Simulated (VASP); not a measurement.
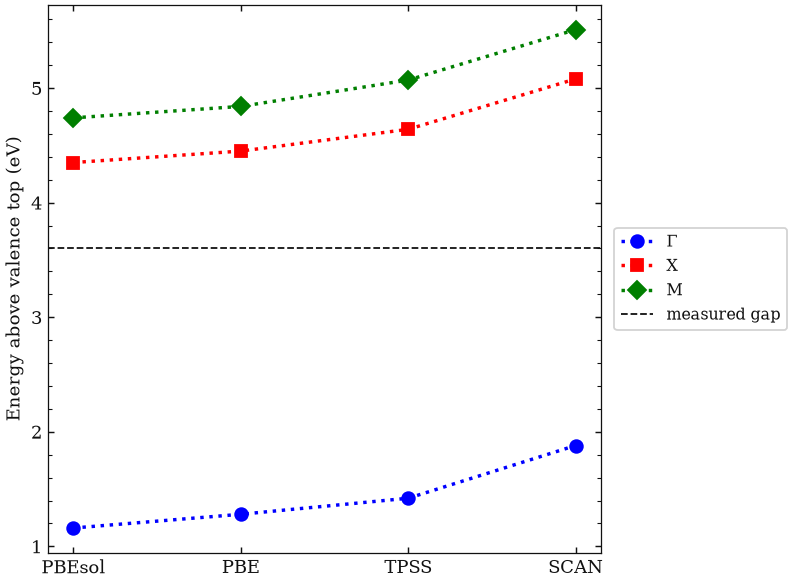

Lowest conduction level at each named k point, counted from the valence-band top at Γ, by several methods on one cell of rutile-type SnO2, space group P4_2/mnm, 6 atoms in the cell; a = 4.738 Å, c = 3.187 Å (tetragonal axes). All runs are without spin-orbit coupling and carry no moments. The dashed line is the measured gap, 3.60 eV (doi:10.3390/ma12142315).

Question: How far does each method lie from the measured gap?

Answer: The misses are −2.44 eV for PBEsol, −2.32 eV for PBE, −2.18 eV for TPSS and −1.72 eV for SCAN. SCAN is closest on these settings. The measured value also holds zero-point and thermal shifts and spin-orbit coupling, which these runs lack.

Question: Does SCAN shift these levels rigidly from PBE?

Answer: The shifts are +0.60 eV at Γ, +0.63 eV at X and +0.67 eV at M, and at points that aren't plotted +0.78 eV (Z), +0.78 eV (R) and +0.74 eV (A): over the named points that both runs hold, a spread of 0.18 eV on a mean of 0.70 eV, so one shift describes them only roughly.

Question: How do the methods rank at Γ?

Answer: From low to high: PBEsol 1.16, PBE 1.28, TPSS 1.42, SCAN 1.88 eV.

| method | program | Γ (eV) | X (eV) | M (eV) |
| --- | --- | --- | --- | --- |
| PBEsol | VASP | 1.16 | 4.35 | 4.74 |
| PBE | VASP | 1.28 | 4.45 | 4.84 |
| TPSS | VASP | 1.42 | 4.64 | 5.07 |
| SCAN | VASP | 1.88 | 5.08 | 5.51 |

Settings. PBEsol: VASP PAW PBE potentials, release 64 (Sn_d, O_s), 6×6×8 k mesh, 400 eV cutoff, Fermi-Dirac smearing of 0.1 eV (VASP). PBE: VASP PAW PBE potentials, release 64 (Sn_d, O), 8×8×12 k mesh, 800 eV cutoff, Gaussian smearing of 0.01 eV (VASP 6.6.1). TPSS: VASP PAW PBE potentials, release 64 (Sn_d, O), 6×6×8 k mesh, 520 eV cutoff, Fermi-Dirac smearing of 0.05 eV (VASP 6.6.1). SCAN: VASP PAW PBE potentials, release 64 (Sn_d, O), 6×6×8 k mesh, 520 eV cutoff, Fermi-Dirac smearing of 0.05 eV (VASP 6.6.1).

These are four of the 11 methods that were run on this cell. LDA, GGA and most meta-GGA functionals understate gaps. PBEsol, TPSS and SCAN: the PAW data sets were made with another functional.

Run times: 4 of the runs behind this (VASP; inputs of 6 atoms) took 26 s to 46 min of wall time each, on one MPI rank of various AMD EPYC and Intel Xeon processors. Of these: TPSS band structure, 8.7 min; SCAN band structure, 15 min. Launch command: `mpirun -np 1 vasp_std > vasp.out`. Each time covers all that its run computed. The hosts were shared, so the times are rough.
